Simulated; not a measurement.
```yaml
crystal:
  lattice:
    - [4.04772, 0.00000, 0.00000]
    - [0.00000, 4.04772, 0.00000]
    - [0.00000, 0.00000, 4.06540]
  atoms:
    - { symbol: Tl, position: [0.00000, 0.00000, 0.00000] }
    - { symbol: Pd, position: [0.50000, 0.50000, 0.00000] }
    - { symbol: Pd, position: [0.50000, 0.00000, 0.50000] }
    - { symbol: Pd, position: [0.00000, 0.50000, 0.50000] }
```

Space group P4/mmm; the calculation finds a residual pressure of about 3 GPa at this fixed cell. The cell comes from a database of computed structures, not from a measurement.

Theory: DFT PBE, scalar-relativistic, plane waves, PAW.

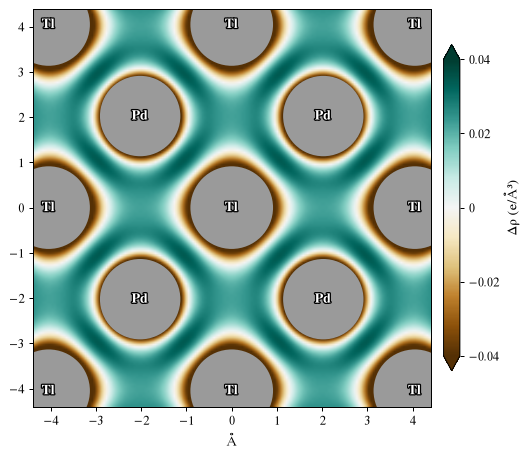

TlPd3. Bonding charge density, ρ(crystal) − Σ ρ(neutral atoms): a map on the (001) plane of the conventional cell, with grey discs over the atomic cores. Cores are masked to 0.9 Å (Tl) and 0.9 Å (Pd).

Core electrons are frozen (PAW), so the fields are smoothed inside the atomic spheres.

Q: Read the map: where is density gained and where lost?

A: Pd–Pd (2.86 Å): Δρ is +0.05 e/Å³ at the midpoint (this contact isn't in the plane drawn).
Pd–Tl (2.86 Å): Δρ is +0.03 e/Å³ at the midpoint.
Over the whole cell, outside the masked cores, the largest gain, 0.05 e/Å³, lies 1.7 Å from a palladium nucleus and 2.2 Å from a thallium one, and the largest loss lies at the edge of the masked core of Pd.
In all about 0.33 e an atom is rearranged against the free atoms.

Q: Metal or insulator at this level?

A: It is metallic at this level of theory.

Cost of the run: 45 s on 1 thread of Arm Neoverse N1, on a shared host, peak memory 0.42 GiB.
